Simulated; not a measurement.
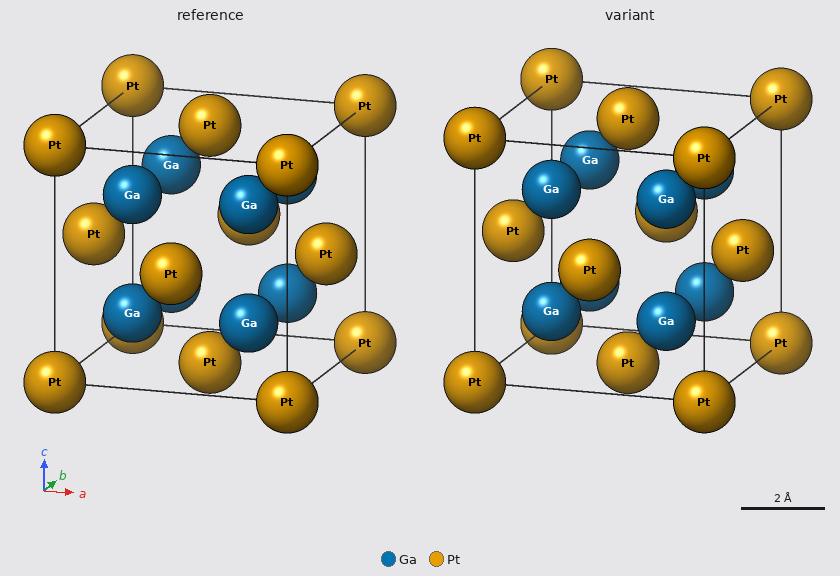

Left: crystalline Ga2Pt (set up in Fm-3m). Right: the same structure after one change, at the same scale. The picture is a spheres-only view of the conventional cell (2 times the calculation's cell), seen slightly off an axis. Lengths and directions refer to the drawn axes.

Theory: DFT PBEsol, scalar-relativistic, plane waves, PAW. Settings: plane-wave cutoff 420 eV; k-point mesh 8 × 8 × 6; occupations gaussian; smearing width 0.1 eV; no spin polarisation.

Q: What distinguishes the right structure from the left one?

A: Uniaxial strain along c, +3.0 %, is applied. The a and b axes and the atoms are relaxed.

Q: And its effect?

A: The drawn cell changes as follows: a = b 5.919 → 5.843 Å (−1.3 %), c 5.919 → 6.097 Å (+3.0 %); the volume changes by +0.4 %. No atom moves by more than 0.005 Å relative to the cell. Near-neighbour distances before and after: Ga–Ga 2.960 → 2.922 to 3.049 Å, Ga–Pt 2.563 → 2.567 Å. The space group (tolerance 0.01 Å) goes from Fm-3m (No. 225) to I4/mmm (No. 139). Energy change: +2.4 meV per atom. The pressure goes from 0.1 to −0.5 GPa. The principal stresses (compression positive) are −1.5 GPa along c and none across it. It is metallic before and after.

Wall times with 6 atoms in the input, where recorded: PBEsol single point, 18 s; PBEsol cell relaxation, 89 s. They ran on one thread of Arm Neoverse V1. Launch command: `dft run input.yaml --threads 1 --pin off --max-ram 2560MiB --backend cpu --events-out ev --progress --plain --runs-dir out`. Each time covers all that its run computed. The hosts were shared with other jobs. The program was a development build.
